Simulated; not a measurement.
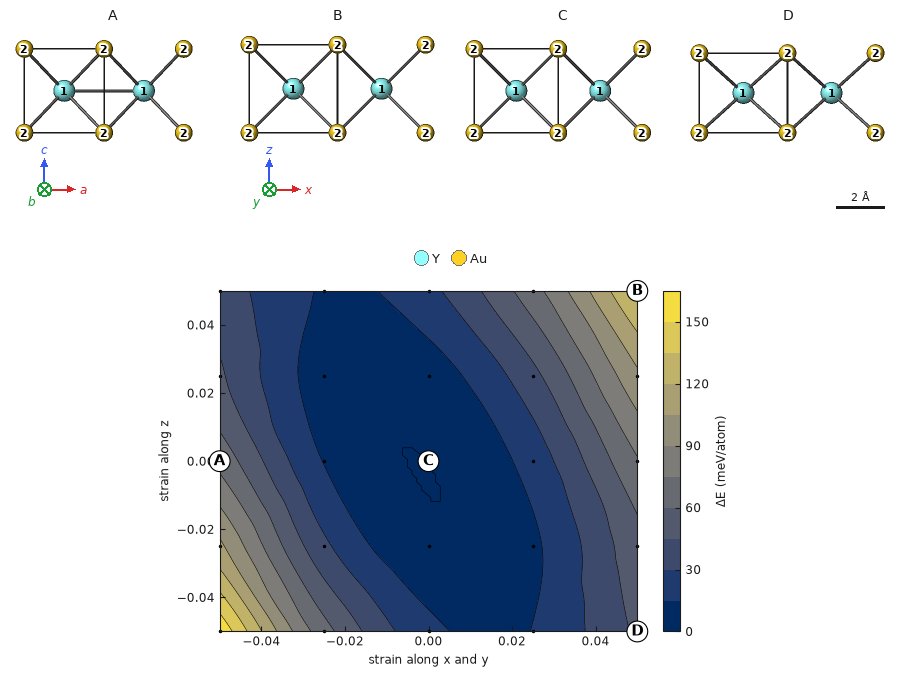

Energy scan for solid YAu (Pm-3m), in which the cell is strained equally along x and y and separately along z, with the atoms kept at their fractional coordinates. x, y and z are the Cartesian axes of the input. The map is interpolated between the computed points (dots). The lettered frames are marked on it. A ball-and-stick model of the cell of the calculation, repeated 2 × 1 × 1 with one cell outlined, seen along the b axis.

Theory: DFT PBEsol, scalar-relativistic, plane waves, PAW. Set-up: plane-wave cutoff 420 eV; k-point mesh 14 × 14 × 14; occupations gaussian; smearing width 0.15 eV; no spin polarisation. Energies (free energies at the smearing named) are counted from the cell as listed in its source, which wasn't relaxed.

What does the map show?

Answer. In pairs of (strain along x and y; strain along z): the lowest computed point lies at (0.000, 0.000) (0.0 meV/atom), the highest at (−0.050, −0.050) (162.1 meV/atom). The valley is tilted: raising the in-plane strain is made harder by raising the strain along z (cross term 0.66 of the geometric mean of the two curvatures). Over the ranges scanned the energy rises more along the first axis, the in-plane strain. The pressure runs from −10.4 GPa at (0.050, 0.050) to 19.3 GPa at (−0.050, −0.050). The frames lie at A (−0.050, 0.000): 70.4 meV/atom, B (0.050, 0.050): 138.7 meV/atom, C (0.000, 0.000): 0.0 meV/atom, D (0.050, −0.050): 47.5 meV/atom.

Timing: 25 of the runs behind this (PBEsol single point; inputs of 2 atoms) took 3.4 to 15 s of wall time each (median 8.7 s), on one thread of Arm Neoverse V1 or Arm Neoverse V2. Launch command: `dft run input.yaml --threads 1 --pin off --max-ram 2560MiB --backend cpu --events-out ev --progress --plain --runs-dir out`. The hosts were shared, and the program was a development build.
